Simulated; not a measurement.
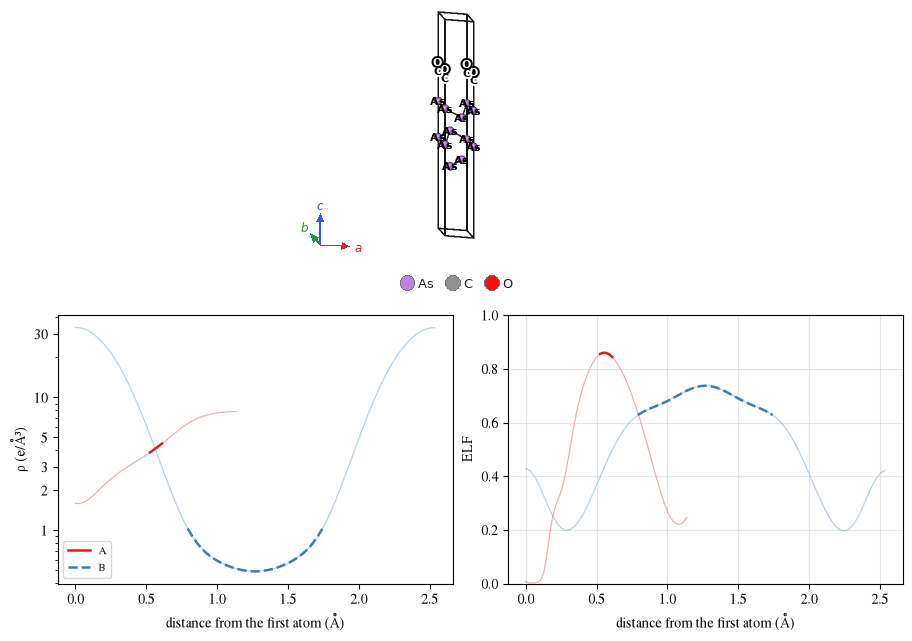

As₆CO (slab). Valence electron density and ELF along straight lines between neighbouring atoms. Thin, pale parts lie inside the atomic spheres. The structure is drawn too.

The calculation used an electronic-structure code, DFT PBE+D3(BJ), scalar-relativistic, plane waves, PAW.

In a PAW calculation such maps are meaningful between the atoms, not at the nuclei.

The calculation's input:

```
crystal:
  lattice:
    - [3.7842262348, 0.0, 0.0]
    - [-1.8921131174, 3.277236053, 0.0]
    - [0.0, 0.0, 28.1643531242]
  atoms:
    - { symbol: As, position: [0.3333333333, 0.6666666667, 0.301799937] }
    - { symbol: As, position: [0.6666666667, 0.3333333333, 0.3474562128] }
    - { symbol: As, position: [0.0, 0.0, 0.4212501091] }
    - { symbol: As, position: [0.3333333333, 0.6666666667, 0.4668280573] }
    - { symbol: As, position: [0.6666666667, 0.3333333333, 0.5418646618] }
    - { symbol: As, position: [0.0, 0.0, 0.5882446694] }
    - { symbol: C, position: [0.0, 0.0, 0.6592564193] }
    - { symbol: O, position: [0.0, 0.0, 0.7000881755] }
basis:
  ecutwfc: 420
kpoints:
  mp_grid: { grid: [9, 9, 1] }
hamiltonian:
  xc: pbe
  dispersion: d3bj
scf:
  occupations: { method: gaussian, width: 0.1 }
output:
  forces: true
  eigenvalues: true
  write_density: true
  write_potential: true
  elf: true
  volumetric_format: npy
relax:
  adjacent_minimum: "off"
  f_tol: 0.03
  max_steps: 70
  constraints: [{ sites: [0, 1, 2] }]
efield:
  axis: 3
  dipole_correction: true
  ramp_width: 0.04
```

Command:

```sh
dft run input.yaml --threads 1 --pin off --max-ram 3072MiB --backend cpu --events-out ev --progress --plain --runs-dir out
```

The fields are those of the relaxed geometry.

**Which curve belongs to which contact (As–As and C–O)? The first atom named is at distance zero.**

Curve A: C–O (1.14 Å): the density is about 4.2 e/Å³ at the midpoint; the ELF peaks at about 0.85 between the atoms. Curve B: As–As (2.53 Å): the density is about 0.49 e/Å³ at the midpoint; the ELF peaks at about 0.75 between the atoms.

Time and hardware: the PBE+D3(BJ) relaxation behind this (8 atoms in its input) took 3.1 min of wall time on one thread of Intel Xeon 6975P-C (Granite Rapids), with a peak memory of 0.67 GiB. The host was shared, and the program was a development build.
